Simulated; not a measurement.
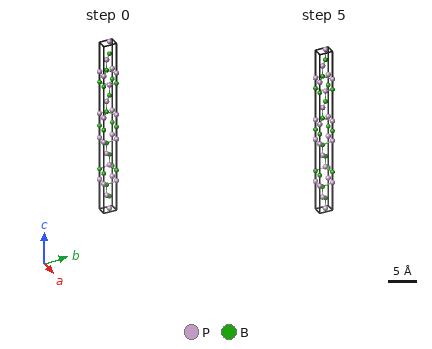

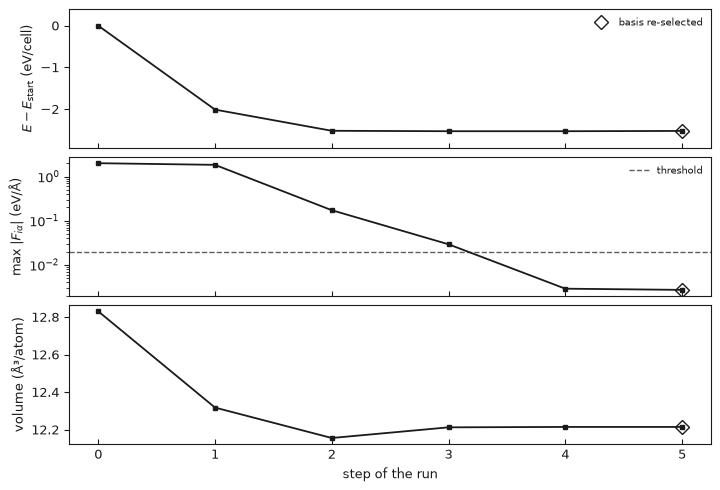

First and last geometry of a relaxation of an interface cell of composition BP, with the history of the run. A ball-and-stick model of the cell of the calculation, seen slightly off an axis.

Case: symmetric tilt boundary Sigma 3 (1 1 1), mirror between planes, shift [0, 0].

Level of theory: DFT PBE, scalar-relativistic, plane waves, PAW.

Input
```yaml
crystal:
  lattice:
    - [3.2161364976, 0.0, 0.0]
    - [-1.6080682488, 2.785255909, 0.0]
    - [0.0, 0.0, 31.511573449]
  atoms:
    - { symbol: P, position: [0.6666666667, 0.3333333333, 0.0937916667] }
    - { symbol: P, position: [0.3333333333, 0.6666666667, 1.0] }
    - { symbol: B, position: [0.3333333333, 0.6666666667, 0.0729583333] }
    - { symbol: B, position: [0.6666666667, 0.3333333333, 0.1562916667] }
    - { symbol: P, position: [0.0, 0.0, 0.177125] }
    - { symbol: B, position: [0.0, 0.0, 0.239625] }
    - { symbol: P, position: [0.6666666667, 0.3333333333, 0.3437916667] }
    - { symbol: P, position: [0.3333333333, 0.6666666667, 0.2604583333] }
    - { symbol: B, position: [0.3333333333, 0.6666666667, 0.3229583333] }
    - { symbol: B, position: [0.6666666667, 0.3333333333, 0.4062916667] }
    - { symbol: P, position: [0.0, 0.0, 0.427125] }
    - { symbol: B, position: [0.0, 0.0, 0.5] }
    - { symbol: P, position: [0.6666666667, 0.3333333333, 0.9062083333] }
    - { symbol: B, position: [0.3333333333, 0.6666666667, 0.9270416667] }
    - { symbol: B, position: [0.6666666667, 0.3333333333, 0.8437083333] }
    - { symbol: P, position: [0.0, 0.0, 0.822875] }
    - { symbol: B, position: [0.0, 0.0, 0.760375] }
    - { symbol: P, position: [0.6666666667, 0.3333333333, 0.6562083333] }
    - { symbol: P, position: [0.3333333333, 0.6666666667, 0.7395416667] }
    - { symbol: B, position: [0.3333333333, 0.6666666667, 0.6770416667] }
    - { symbol: B, position: [0.6666666667, 0.3333333333, 0.5937083333] }
    - { symbol: P, position: [0.0, 0.0, 0.572875] }
basis:
  ecutwfc: 420
kpoints:
  mp_grid: { grid: [12, 12, 1] }
hamiltonian:
  xc: pbe
scf:
  occupations: { method: gaussian, width: 0.05 }
output:
  forces: true
  stress: true
  eigenvalues: true
  populations: true
  write_density: true
  write_potential: true
  elf: true
  volumetric_format: npy
relax:
  adjacent_minimum: "off"
  f_tol: 0.02
  max_steps: 60
  cell: { fix: [a, b, alpha, beta, gamma], stress_tol: 0.1 }
```

Run as
```bash
dft run input.yaml --threads 2 --pin off --max-ram 5120MiB --backend cpu --events-out ev --progress --plain --runs-dir out
```

Question: What do the curves and the structures tell?

Answer: It converged. The energy falls by 2.522 eV per cell of the calculation in 4 accepted moves (5 points after the start). Largest force component: 2 eV/Å at the start, 0.0027 eV/Å at the end. The pressure goes from −6.40 to −1.96 GPa. The SCF was repeated once at an unchanged geometry on a basis and grid sized afresh for the cell, which shifted the energy by 6.7 meV per cell of the calculation at most. The largest moves relative to the cell, 0.33 Å, are those of P11 and P22. P22 goes along −c. By element the largest moves are P 0.33 Å, B 0.27 Å. The drawn cell changes as follows: a = b unchanged at 3.216 Å, c 31.512 → 29.998 Å (−4.8 %); the volume changes by −4.8 %. Some distances before and after: B12–P22 2.296 → 1.861 Å, P2–B14 2.299 → 1.945 Å, B10–P11 1.969 → 1.978 Å. New near contacts form: B12–P22 (2.30 → 1.86 Å), P11–B12 (2.30 → 1.86 Å).

```tsv
step	E − E(0), meV/atom	largest force component, eV/Å	pressure, GPa	volume, Å³/atom	note
0	0.00	2.0081	-6.40	12.831	
1	-91.38	1.8428	-3.02	12.318	
2	-114.45	0.1728	-1.12	12.156	
3	-114.92	0.0292	-1.91	12.212	
4	-114.92	0.0029	-1.93	12.215	
5	-114.62	0.0027	-1.96	12.215	same geometry, new basis
```

Run time: the PBE cell relaxation behind this (22 atoms in its input) took 2.8 min of wall time on 2 threads of Arm Neoverse V1, with a peak memory of 0.72 GiB. The host was shared, and the program was a development build.
